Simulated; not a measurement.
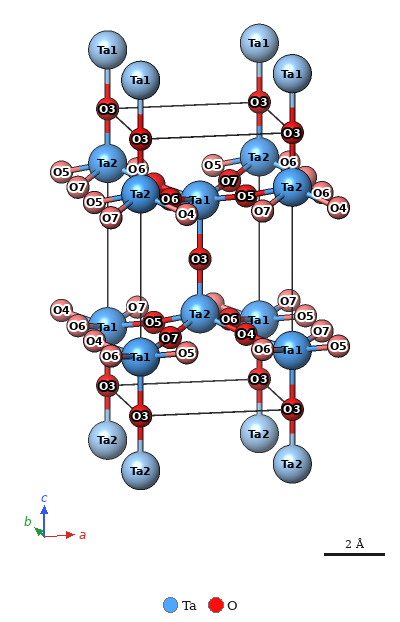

Figure 1. The input geometry of the first run (ball-and-stick view of the cell 2 times as large as that of the calculation, set on its symmetry axes, seen slightly off an axis; neighbours outside the cell are drawn fainter; atoms are numbered from 1 in the order of the input). An atom can appear more than once, as a periodic image. Near neighbours in the periodic cell (some may lie outside the picture): Ta has 5 O at 1.88 to 2.03 Å; O has 2 Ta at 1.88 to 2.03 Å.

**What a change does: single-point calculation on Ta₂O₅**

System: Ta₂O₅ (7 atoms in the cell).
Method of the first run: DFT r2SCAN, scalar-relativistic, plane waves, PAW, no spin polarisation.

The structure derives from a Materials Project entry. Text and figures count atoms from 1; the logs count them from 0 in places.

### Input file, the first run
```yaml
crystal:
  lattice:
    - [-2.6235558929, 2.6235558929, 4.775710604]
    - [2.6235558929, -2.6235558929, 4.775710604]
    - [2.6235558929, 2.6235558929, -4.775710604]
  atoms:
    - { symbol: Ta, position: [0.2129517002, 0.2129517002, 0.0] }
    - { symbol: Ta, position: [0.802752769, 0.802752769, 0.0] }
    - { symbol: O, position: [0.0, 0.0, 0.0] }
    - { symbol: O, position: [0.5, 0.0, 0.0] }
    - { symbol: O, position: [0.0, 0.5, 0.0] }
    - { symbol: O, position: [0.0, 0.0, 0.5] }
    - { symbol: O, position: [0.5, 0.5, 0.5] }
basis:
  ecutwfc: 500
kpoints:
  mp_grid: { grid: [8, 8, 8] }
hamiltonian:
  xc: r2scan
scf:
  occupations: { method: gaussian, width: 0.05 }
output:
  forces: true
  stress: true
  eigenvalues: true
```

Launched with:
```bash
dft run input.yaml --threads 2 --pin off --max-ram 5120MiB --backend cpu --events-out ev --progress --plain --runs-dir out
```

Hardware: 2 threads of Intel Xeon (Granite Rapids), 16 GiB of memory available, shared host.

### Output, shortened to warnings, some set-up lines, iterations and results (the first run)
```
Basis set: ecut = 500 eV, 3321 PW (Γ), exchange–correlation on 180×180×180 points (64 copies of the dense FFT grid, shifted against one another)
Symmetry: 8 space group operations
k-points: 59 of 512 (time reversal used)
Initial density: superposition of atomic densities (neutral atoms: chi_scale 0, normalization atom), corrected by the library's trained network
[...]
SCF iter   1: F=—  HF=-22738.495837 eV  |F-HF|=—  |Δ(HF+E_count)|=         —  Δρ=9.70e-3  dr2=1.34e-1  dr2_τ=4.85e-1  ethr=1.77e-3  ⟨swp⟩=6.2  Hψ=8320  notcnv=0
SCF iter   2: F=—  HF=-22738.577131 eV  |F-HF|=—  |Δ(HF+E_count)|=   8.13e-2  Δρ=5.32e-3  dr2=1.44e-2  dr2_τ=7.60e-3  ethr=2.39e-4  ⟨swp⟩=2.2  Hψ=4001  notcnv=0  defer=146
SCF iter   3: F=—  HF=-22738.579831 eV  |F-HF|=—  |Δ(HF+E_count)|=   2.70e-3  Δρ=2.47e-3  dr2=5.23e-3  dr2_τ=4.85e-4  ethr=2.57e-5  ⟨swp⟩=2.3  Hψ=2845  notcnv=0  defer=87
SCF iter   4: F=—  HF=-22738.581187 eV  |F-HF|=—  |Δ(HF+E_count)|=   1.36e-3  Δρ=5.97e-4  dr2=5.28e-4  dr2_τ=6.99e-5  ethr=9.34e-6  ⟨swp⟩=2.0  Hψ=3004  notcnv=0  defer=87
SCF iter   5: F=—  HF=-22738.581275 eV  |F-HF|=—  |Δ(HF+E_count)|=   8.83e-5  Δρ=2.47e-4  dr2=1.25e-4  dr2_τ=7.33e-6  ethr=9.42e-7  ⟨swp⟩=2.0  Hψ=2931  notcnv=0  defer=87
SCF iter   6: F=—  HF=-22738.581418 eV  |F-HF|=—  |Δ(HF+E_count)|=   1.43e-4  Δρ=1.05e-4  dr2=2.66e-5  dr2_τ=1.98e-6  ethr=2.24e-7  ⟨swp⟩=2.0  Hψ=2712  notcnv=0  defer=87
SCF iter   7: F=—  HF=-22738.581546 eV  |F-HF|=—  |Δ(HF+E_count)|=   1.29e-4  Δρ=2.99e-5  dr2=2.30e-6  dr2_τ=2.93e-7  ethr=4.76e-8  ⟨swp⟩=2.0  Hψ=2721  notcnv=0  defer=87
SCF iter   8: F=—  HF=-22738.581549 eV  |F-HF|=—  |Δ(HF+E_count)|=   2.56e-6  Δρ=1.02e-5  dr2=2.28e-7  dr2_τ=1.47e-8  ethr=4.10e-9  ⟨swp⟩=2.0  Hψ=2717  notcnv=0  defer=87
SCF iter   9: F=-22738.581549 eV  HF=-22738.581549 eV  |F-HF|=1.88e-8  |Δ(HF+E_count)|=   2.88e-7  Δρ=2.32e-6  dr2=1.10e-8  dr2_τ=9.71e-10  ethr=1.79e-10  ⟨swp⟩=9.3  Hψ=8729  …
SCF 1 converged in 9 iterations: F = -22738.581549 eV  dr2 = 1.10e-8
SCF converged after 9 iterations
Free energy (F): -22738.581549 eV
Harris-Foulkes:  -22738.581549 eV  (|F-HF|=1.88e-8)
Internal energy: -22738.581549 eV  (E = F + TS)
E sigma→0 (E₀):  -22738.581549 eV
Fermi energy:    5.073873 eV
--- Per-component energies (eV) ---
  E_band       = -782.189841
  E_kinetic    = 1607.061007
  E_local      = -5726.790080  (includes V_loc(G=0)·N_el)
  E_nonlocal   = 267.602998
  E_hartree    = 2203.868086
  E_xc         = -771.513755
  E_vxc        = -967.198815  (∫ρ·V_xc dr)
  E_paw        = -17647.617017  (= ΣΔE_a)
  E_vpaw       = -427.733461  (= ΣTr[D̂ρ^β])
  E_aug_tail   = 0.005277  (compensation charges beyond the density's cutoff)
  E_vtau       = 57.131236  (kinetic-family band-sum trace: ∫τ·v_τ [+ j·A + Jᵃ·Aᵃ] dr)
  E_ewald      = -2669.525800
  E_core_change = -1.672265  (= ΣΔE_core)
  E_smearing   = -0.000000  (= −TS)
  E_closure    = -0.000000  (closes the sum)
  Σ components = -22738.581549   (vs F -22738.581549, Δ=0.00e0)
--- Forces (eV/Å), atoms counted from 1 ---
  atom   1  Ta     0.00000000     0.00000000    -4.30468849
  atom   2  Ta    -0.00000000     0.00000000     1.88187044
  atom   3  O      0.00000000    -0.00000000     1.11066156
  atom   4  O     -0.38792378     0.38792378     0.32807571
  atom   5  O      0.38792378    -0.38792378     0.32807571
  atom   6  O     -0.38792378    -0.38792378     0.32807571
  atom   7  O      0.38792378     0.38792378     0.32807571
  max |Σ_I F_I| component: 1.46e-4 eV/Å
--- Stress (GPa, compression-positive) ---
        5.159594      -0.000000      -0.000000
       -0.000000       5.159594      -0.000000
       -0.000000       0.000000      -7.140530
  P = ⅓ Tr σ = 1.0596 GPa (10.596 kbar)
```

The second run used a changed input.

### The two runs side by side

| quantity | the first run | the second run |
| --- | --- | --- |
| outcome | converged | converged |
| free energy per atom (eV) | −3248.3688 | −3248.4026 |
| gap on the mesh (eV) | 2.38 | 2.02 |
| pressure (GPa) | 1.06 | 0.18 |
| largest force (eV/Å) | 4.305 | 3.526 |
| SCF iterations | 9 | 9 |
| irreducible k-points | 59 | 59 |
| plane waves at Γ | 3321 | 3321 |
| wall time (shared host) | 11 s | 11 s |

What was changed in the input?

The change (lines with − go, lines with + come):
```diff
-    - { symbol: Ta, position: [0.2129517002, 0.2129517002, 0.0] }
+    - { symbol: Ta, position: [0.1893949964, 0.1893949964, 0.0] }
```

With the same functional and potentials, the second run lies 33.8 meV per atom lower. The gap on the mesh goes from 2.38 to 2.02 eV. The pressure goes from 1.06 to 0.18 GPa. The largest force goes from 4.305 to 3.526 eV/Å. The number of SCF iterations is the same.

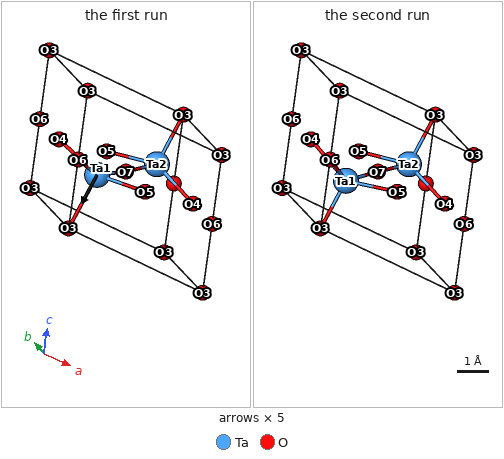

Figure 2. The two input geometries at one scale (ball-and-stick view of the reduced cell, seen slightly off an axis). The black arrows on the first give the shifts of the atoms relative to the cell, magnified 5 times. The largest move is that of Ta1, 0.23 Å. O stays in place. The lattice vectors keep their values. Among the contacts that change: Ta1–O3 2.034 → 1.809 Å, Ta1–O4 1.889 → 1.943 Å.

### Output, shortened to warnings, some set-up lines, iterations and results (the second run)
```
Basis set: ecut = 500 eV, 3321 PW (Γ), exchange–correlation on 180×180×180 points (64 copies of the dense FFT grid, shifted against one another)
Symmetry: 8 space group operations
k-points: 59 of 512 (time reversal used)
Initial density: superposition of atomic densities (neutral atoms: chi_scale 0, normalization atom), corrected by the library's trained network
[...]
SCF iter   1: F=—  HF=-22738.734499 eV  |F-HF|=—  |Δ(HF+E_count)|=         —  Δρ=9.61e-3  dr2=1.28e-1  dr2_τ=4.78e-1  ethr=1.77e-3  ⟨swp⟩=6.0  Hψ=8381  notcnv=0
SCF iter   2: F=—  HF=-22738.814053 eV  |F-HF|=—  |Δ(HF+E_count)|=   7.96e-2  Δρ=5.19e-3  dr2=1.25e-2  dr2_τ=7.50e-3  ethr=2.29e-4  ⟨swp⟩=2.2  Hψ=4010  notcnv=0  defer=134
SCF iter   3: F=—  HF=-22738.816793 eV  |F-HF|=—  |Δ(HF+E_count)|=   2.74e-3  Δρ=2.41e-3  dr2=4.63e-3  dr2_τ=4.48e-4  ethr=2.23e-5  ⟨swp⟩=2.3  Hψ=3123  notcnv=0  defer=75
SCF iter   4: F=—  HF=-22738.817934 eV  |F-HF|=—  |Δ(HF+E_count)|=   1.14e-3  Δρ=3.33e-4  dr2=2.12e-4  dr2_τ=1.12e-5  ethr=8.27e-6  ⟨swp⟩=2.2  Hψ=3111  notcnv=0  defer=75
SCF iter   5: F=—  HF=-22738.818147 eV  |F-HF|=—  |Δ(HF+E_count)|=   2.13e-4  Δρ=2.66e-4  dr2=1.06e-4  dr2_τ=1.01e-5  ethr=3.78e-7  ⟨swp⟩=2.0  Hψ=3105  notcnv=0  defer=75
SCF iter   6: F=—  HF=-22738.818175 eV  |F-HF|=—  |Δ(HF+E_count)|=   2.84e-5  Δρ=1.00e-4  dr2=1.57e-5  dr2_τ=1.42e-6  ethr=1.90e-7  ⟨swp⟩=2.0  Hψ=3009  notcnv=0  defer=75
SCF iter   7: F=—  HF=-22738.818292 eV  |F-HF|=—  |Δ(HF+E_count)|=   1.17e-4  Δρ=3.49e-5  dr2=2.13e-6  dr2_τ=1.42e-7  ethr=2.80e-8  ⟨swp⟩=2.0  Hψ=3013  notcnv=0  defer=75
SCF iter   8: F=—  HF=-22738.818293 eV  |F-HF|=—  |Δ(HF+E_count)|=   7.99e-7  Δρ=7.41e-6  dr2=1.24e-7  dr2_τ=7.52e-9  ethr=3.81e-9  ⟨swp⟩=2.0  Hψ=2600  notcnv=0  defer=75
SCF iter   9: F=-22738.818293 eV  HF=-22738.818293 eV  |F-HF|=1.11e-8  |Δ(HF+E_count)|=   1.28e-7  Δρ=3.30e-6  dr2=2.57e-8  dr2_τ=3.19e-9  ethr=1.79e-10  ⟨swp⟩=9.4  Hψ=8516  …
SCF 1 converged in 9 iterations: F = -22738.818293 eV  dr2 = 2.57e-8
SCF converged after 9 iterations
Free energy (F): -22738.818293 eV
Harris-Foulkes:  -22738.818293 eV  (|F-HF|=1.11e-8)
Internal energy: -22738.818293 eV  (E = F + TS)
E sigma→0 (E₀):  -22738.818293 eV
Fermi energy:    5.163042 eV
--- Per-component energies (eV) ---
  E_band       = -783.723272
  E_kinetic    = 1606.233416
  E_local      = -5724.173014  (includes V_loc(G=0)·N_el)
  E_nonlocal   = 267.912724
  E_hartree    = 2201.967856
  E_xc         = -771.349985
  E_vxc        = -966.969709  (∫ρ·V_xc dr)
  E_paw        = -17647.619035  (= ΣΔE_a)
  E_vpaw       = -427.780986  (= ΣTr[D̂ρ^β])
  E_aug_tail   = 0.005235  (compensation charges beyond the density's cutoff)
  E_vtau       = 57.116391  (kinetic-family band-sum trace: ∫τ·v_τ [+ j·A + Jᵃ·Aᵃ] dr)
  E_ewald      = -2670.123224
  E_core_change = -1.672265  (= ΣΔE_core)
  E_smearing   = -0.000000  (= −TS)
  E_closure    = -0.000000  (closes the sum)
  Σ components = -22738.818293   (vs F -22738.818293, Δ=0.00e0)
--- Forces (eV/Å), atoms counted from 1 ---
  atom   1  Ta     0.00000000    -0.00000000     3.52599738
  atom   2  Ta    -0.00000000    -0.00000000    -1.09296861
  atom   3  O      0.00000000    -0.00000000    -1.52488068
  atom   4  O      0.16057381    -0.16057381    -0.22705580
  atom   5  O     -0.16057381     0.16057381    -0.22705580
  atom   6  O      0.16057381     0.16057381    -0.22705580
  atom   7  O     -0.16057381    -0.16057381    -0.22705580
  max |Σ_I F_I| component: 7.51e-5 eV/Å
--- Stress (GPa, compression-positive) ---
       -2.383795       0.000000      -0.000000
        0.000000      -2.383795      -0.000000
       -0.000000      -0.000000       5.316067
  P = ⅓ Tr σ = 0.1828 GPa (1.828 kbar)
```

For both runs: Spin–orbit coupling is left out, which matters for Ta.
